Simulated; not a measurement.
**Single-point calculation of Si$_{7}$O$_{16}$ (part 2 of 2)**

Continued. System: Si$_{7}$O$_{16}$ (defect cell, 23 atoms in the cell). Method: DFT, PBE, plane waves, PAW, spin-polarised; cutoff 299.3 eV, 2×2×2 k-mesh, Gaussian smearing of 0.01 eV, collinear spins. The structure derives from a Materials Project entry. The settings are looser than a standard set-up, so the numbers are not reference values.

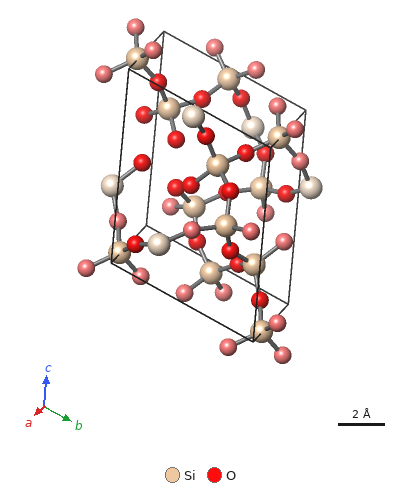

*The input geometry (ball-and-stick view of the cell of the calculation, seen slightly off an axis; neighbours outside the cell are drawn fainter). An atom can appear more than once, as a periodic image.*

Output, continued
```
  k-point 0 ↑: bands = ["-19.0581", "-18.3546", "-18.2951", "-18.2252", "-18.1956", "-18.1876", "-17.3661", "-17.2880", "-17.2546", "-17.2404", "-17.2128", "-17.1496", "-17.1404", "-16.6537", "-16.5800", "-16.3573", "-9.0909", "-7.4127", "-7.3249", "-7.0430", "-6.9634", "-6.9230", "-5.5331", "-5.3262", "-5.3237", "-5.0422", "-4.9893", "-4.9439", "-4.0734", "-3.1433", "-3.1396", "-2.8255", "-2.6948", "-2.5931", "-2.5805", "-2.4630", "-2.4363", "-2.2313", "-2.2092", "-2.0311", "-1.9484", "-1.8409", "-1.8123", "-1.7147", "-1.6466", "-1.5432", "-1.2847", "-1.2789", "-1.1881", "-1.0563", "-1.0528", "-0.9971", "-0.9653", "-0.8531", "-0.7249", "-0.6447", "-0.3869", "-0.3181", "-0.2252", "-0.1528", "0.0612", "0.0651", "0.1368", "0.2877", "5.7750", "8.7968", "8.8353", "8.8664", "8.9901", "9.0771", "9.2589", "9.3538", "9.3903", "9.4418", "9.5080", "9.6573", "9.7414", "10.0761", "10.2930", "10.6556", "10.7149", "10.8481", "11.0599", "11.1047", "11.4273", "11.6407"]
  k-point 1 ↑: bands = ["-18.8979", "-18.7758", "-18.2963", "-18.2101", "-18.1968", "-17.8252", "-17.5015", "-17.2759", "-17.2668", "-17.2348", "-17.1567", "-17.1509", "-17.1409", "-16.6547", "-16.5868", "-16.4035", "-8.7329", "-8.2610", "-7.3438", "-7.0108", "-6.9481", "-6.3112", "-5.7702", "-5.2596", "-5.2510", "-5.1025", "-5.0545", "-4.9425", "-4.0975", "-3.2404", "-3.2252", "-2.6248", "-2.5511", "-2.5258", "-2.4785", "-2.4447", "-2.3710", "-2.2467", "-2.1622", "-2.0600", "-1.9453", "-1.9080", "-1.8153", "-1.7800", "-1.7309", "-1.6618", "-1.6123", "-1.3261", "-1.2652", "-1.1332", "-1.1298", "-1.1263", "-0.9434", "-0.6988", "-0.5832", "-0.4507", "-0.4066", "-0.3098", "-0.1898", "-0.1134", "-0.0512", "0.0099", "0.1391", "0.1845", "6.8763", "7.0036", "8.4105", "8.6425", "8.7390", "9.0571", "9.1450", "9.2491", "9.4999", "9.7864", "10.0263", "10.3052", "10.3832", "10.3884", "10.6758", "10.7522", "10.9400", "10.9740", "11.0761", "11.1247", "11.3549", "11.5682"]
  k-point 2 ↑: bands = ["-18.8536", "-18.7636", "-18.5038", "-18.2387", "-18.0177", "-17.7388", "-17.5428", "-17.2857", "-17.2587", "-17.2292", "-17.2068", "-17.1608", "-17.1320", "-16.6667", "-16.6160", "-16.3542", "-8.5526", "-8.3373", "-7.8048", "-6.9719", "-6.5031", "-6.1276", "-5.8326", "-5.3505", "-5.2248", "-5.1778", "-5.0722", "-5.0225", "-4.0208", "-3.3229", "-3.1547", "-2.7861", "-2.7144", "-2.6432", "-2.4763", "-2.3701", "-2.2687", "-2.2276", "-2.1828", "-2.0572", "-1.9687", "-1.9463", "-1.8171", "-1.6567", "-1.5846", "-1.5645", "-1.4130", "-1.3382", "-1.1814", "-1.1122", "-1.0942", "-1.0625", "-0.8615", "-0.6685", "-0.6094", "-0.5259", "-0.4657", "-0.4194", "-0.2317", "-0.0676", "-0.0542", "-0.0114", "0.0337", "0.2016", "6.9379", "7.3495", "8.2030", "8.6465", "8.9551", "9.1907", "9.2238", "9.4790", "9.5020", "9.5738", "9.6535", "9.8250", "9.8853", "9.9424", "10.4760", "10.6018", "10.8547", "10.9000", "10.9726", "11.0773", "11.1956", "11.4338"]
  k-point 7 ↓: bands = ["-18.6672", "-18.6586", "-18.6457", "-18.1167", "-17.6663", "-17.6546", "-17.6380", "-17.2424", "-17.2034", "-17.1753", "-17.1083", "-17.1078", "-15.9598", "-15.3909", "-15.3074", "-15.0662", "-8.2845", "-8.2722", "-8.1368", "-6.9991", "-6.0270", "-5.9505", "-5.8552", "-5.3261", "-5.2000", "-5.1893", "-5.1302", "-5.0859", "-3.2701", "-2.9782", "-2.8033", "-2.6978", "-2.4964", "-2.4542", "-2.3087", "-2.1663", "-2.1085", "-2.0074", "-1.9693", "-1.7582", "-1.7357", "-1.6428", "-1.5913", "-1.3688", "-1.3439", "-1.2627", "-1.1771", "-1.1640", "-0.9449", "-0.8964", "-0.8098", "-0.5626", "-0.4745", "-0.3802", "-0.2243", "0.0456", "0.0678", "0.1863", "0.2175", "0.7134", "1.4160", "1.4697", "1.6405", "1.8019", "7.6231", "7.7151", "7.8169", "8.3134", "8.9842", "9.0328", "9.2827", "9.3760", "9.5411", "9.6108", "9.8421", "9.9394", "10.1798", "10.2668", "10.3027", "10.3370", "10.6229", "10.7900", "10.8214", "11.2026", "11.7030", "11.7741"]
```

The run was set up as follows.

The input
```yaml
crystal:
  lattice:
    - [-5.0832710556, -5.0832710556, 0.0]
    - [-5.0832710556, 5.0832710556, 0.0]
    - [5.0832710556, 0.0, -7.0988987737]
  atoms:
    - { symbol: Si, position: [0.0163332233, 0.7506173586, 0.5003895384] }
    - { symbol: Si, position: [0.6178246473, 0.878842445, 0.2743529049] }
    - { symbol: Si, position: [0.1389012426, 0.3392826294, 0.2605023949] }
    - { symbol: Si, position: [0.8439164992, 0.6222044087, 0.7263573236] }
    - { symbol: Si, position: [0.3782316649, 0.1621962024, 0.7401259611] }
    - { symbol: Si, position: [0.2224682248, 0.5109528417, 1.0055669066] }
    - { symbol: Si, position: [0.7171855254, 0.990484852, 0.9950169188] }
    - { symbol: O, position: [0.4836540128, 0.2506502362, 0.6382432662], spin: 0.5 }
    - { symbol: O, position: [-0.0253850152, 0.7501192017, 0.6705418824] }
    - { symbol: O, position: [0.9458286306, 0.140583443, 0.143257599] }
    - { symbol: O, position: [0.3913532509, 0.7253688762, 0.1722285961] }
    - { symbol: O, position: [0.3454262028, 0.2499542792, 0.3624166182], spin: 0.5 }
    - { symbol: O, position: [0.8033849675, 0.7501553313, 0.3306115752] }
    - { symbol: O, position: [0.0060759765, 0.5601307779, 0.8833459739] }
    - { symbol: O, position: [0.5647267785, 0.1134551648, 0.8931933597] }
    - { symbol: O, position: [0.3031839579, 0.3618786717, 0.8571151013] }
    - { symbol: O, position: [0.7199098356, 0.7766058085, 0.8282114126] }
    - { symbol: O, position: [0.6946387805, 0.4223028114, 0.5134168624], spin: 0.5 }
    - { symbol: O, position: [0.190004563, 0.9595326841, 0.5898692343] }
    - { symbol: O, position: [0.6242541642, 0.9403156132, 0.1175186193] }
    - { symbol: O, position: [0.1734591098, 0.3872024401, 0.1074975505] }
    - { symbol: O, position: [0.6818943832, 0.0794446771, 0.4870884501], spin: 0.5 }
    - { symbol: O, position: [0.1014762523, 0.5426977491, 0.4104699438] }
  host:
    lattice:
      - [5.0832710556, 0.0, 0.0]
      - [0.0, 5.0832710556, 0.0]
      - [0.0, 0.0, 7.0988987737]
    atoms:
      - { symbol: Si, position: [0.7060628818, 0.7060628818, 0.5] }
      - { symbol: Si, position: [0.7939371182, 0.2060628818, 0.75] }
      - { symbol: Si, position: [0.2060628818, 0.7939371182, 0.25] }
      - { symbol: Si, position: [0.2939371182, 0.2939371182, 0.0] }
      - { symbol: O, position: [0.9063931383, 0.7588500267, 0.3257041566] }
      - { symbol: O, position: [0.0936068617, 0.2411499733, 0.8257041566] }
      - { symbol: O, position: [0.7588500267, 0.9063931383, 0.6742958434] }
      - { symbol: O, position: [0.2588500267, 0.5936068617, 0.0757041566] }
      - { symbol: O, position: [0.2411499733, 0.0936068617, 0.1742958434] }
      - { symbol: O, position: [0.4063931383, 0.7411499733, 0.4242958434] }
      - { symbol: O, position: [0.5936068617, 0.2588500267, 0.9242958434] }
      - { symbol: O, position: [0.7411499733, 0.4063931383, 0.5757041566] }
basis:
  ecutwfc: "22.0 Ry"
  xc_grid: 2
kpoints:
  mp_grid: { grid: [2, 2, 2], shift: [0.0, 0.0, 0.0] }
hamiltonian:
  xc: pbe
scf:
  occupations: { method: gaussian, width: 0.01 }
output:
  forces: true
  eigenvalues: true
magnetization:
  spin_polarized: true
```

Launch command:
```bash
dft run input.yaml --threads 4 --pin off --max-ram 10240MiB --backend cpu --events-out ev --progress --plain --runs-dir out
```

Summary

| quantity | value |
| --- | --- |
| outcome | converged |
| electrons treated | 124 |
| free energy | −13533.8345 eV |
| Fermi energy | 1.062 eV |
| gap on the k-point mesh | 0.70 eV |
| net moment of the cell | 4.00 μB |
| integrated absolute moment | 4.16 μB |
| largest force (length of the vector) | 0.106 eV/Å |
| hardware | 4 threads of Intel Xeon @ 2.50GHz (Skylake/Cascade Lake), 189 GiB of memory available, shared host |
| wall time | 13 s (CPU time 46 s) |
| peak memory | 0.86 GiB |

Notes

Settings noted for this run: basis.ecutwfc set to 22.0 Ry (from 420). These settings are looser than, or depart from, a standard set-up, so the numbers are not reference values for this system. The program warns: the cutoff is below the recommended one. The mesh needn't hold the band edges, so the true gap of this method can differ.
